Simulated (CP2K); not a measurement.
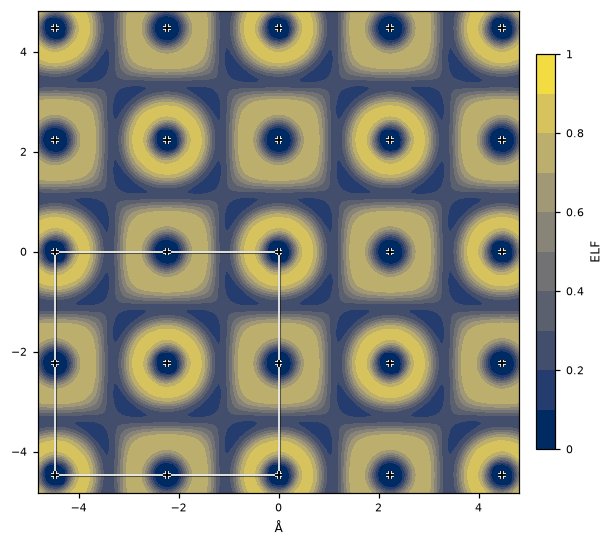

The electron localisation function on a plane through atoms (crosses mark nuclei in the plane).

These are results of Kohn-Sham DFT of a periodic cell, PW91, GTH-PBE with UZH-TZVP basis (CP2K 2026.2), not measurements.

Candidates:
A. NbC, a = 4.47 Å, b = 4.47 Å, c = 4.47 Å, α = 90.00°, β = 90.00°, γ = 90.00°. Space group Fm-3m; computed pressure about 6 GPa in this cell.
B. TiO, a = 3.01 Å, b = 3.01 Å, c = 3.68 Å, α = 90.00°, β = 90.00°, γ = 90.00°. Space group P4/mmm; a generated structure, not necessarily the stable one.

**Which candidate gave the map?**

Candidate A: NbC on the (001) plane of the conventional cell, which holds Nb and C. Nb–C (2.23 Å): the ELF peaks at about 0.80 in the valence shell of C, 0.7 Å from its nucleus, and is about 0.25 at the midpoint.

Time and hardware: of two timed runs behind this (inputs of 2 atoms), the shorter took 36 s of wall time and the longer 78 s, on one thread of AMD EPYC 9R45 (Zen 5) or Intel Xeon 6975P-C (Granite Rapids). The hosts were shared, so the times are rough.
